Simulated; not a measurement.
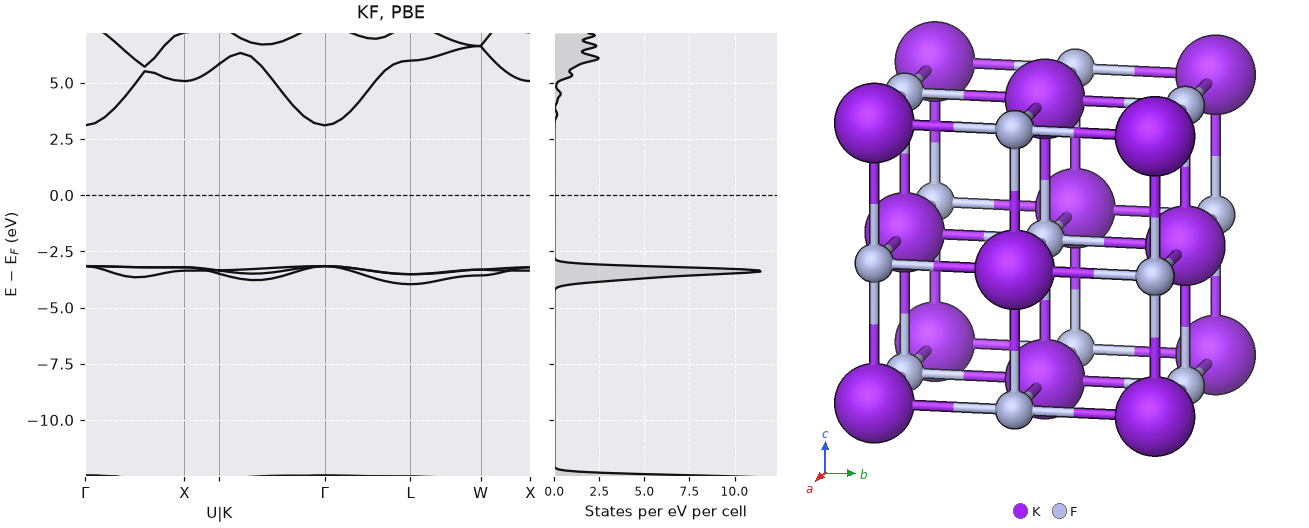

Band structure and density of states, beside the structure. Energies are counted from the Fermi level. The curve is built from the levels of the k mesh with Gaussians 0.3 eV wide, which also blur the band edges.

The input:

```
crystal:
  lattice:
    - [0.0, 2.658961466, 2.658961466]
    - [2.658961466, 0.0, 2.658961466]
    - [2.658961466, 2.658961466, 0.0]
  atoms:
    - { symbol: K, position: [0.0, 0.0, 0.0] }
    - { symbol: F, position: [0.5, 0.5, 0.5] }
kpoints:
  mp_grid: { grid: [8, 8, 8] }
  band_path:
    path:
      - [[0.0, 0.0, 0.0], [0.5, -4.20722038351e-35, 0.5], [0.625, 0.25, 0.625]]
      - [[0.375, 0.375, 0.75], [0.0, 0.0, 0.0], [0.5, 0.5, 0.5], [0.5, 0.25, 0.75], [0.5, -4.20722038351e-35, 0.5]]
    npoints: 10
hamiltonian:
  xc: pbe
scf:
  occupations: { method: fermi_dirac, width: 0.02 }
  n_extra_bands: 4
output:
  forces: true
  stress: true
  eigenvalues: true
```

Run as:
```bash
dft run input.yaml --threads 2 --pin off --max-ram 29491MiB --backend cpu --events-out ev --progress --plain --runs-dir out
```

Read off the fundamental gap and say whether it is direct.

Answer. An insulator. The gap along this path is 6.26 eV and direct: both edges lie at Γ.

How many bands meet at the valence-band top?

Answer. Three bands meet at the valence-band top at Γ: it is triply degenerate (spin aside).

How much do the top valence band and the lowest conduction band disperse along the path?

Answer. The top valence band spans 0.4 eV and the lowest conduction band 3.5 eV.

How wide is the upper valence band?

Answer. The upper group of valence states starts about 0.8 eV under the valence-band top (which lies at −3.2 eV on this axis), with a gap beneath it; it holds about 6 electrons a cell.

Cost: the PBE band structure behind this (2 atoms in its input) needed 0.89 s of wall time on 2 threads of AMD EPYC 7R13 (Zen 3), with a peak memory of 0.41 GiB. The host was shared, and the program was a development build.
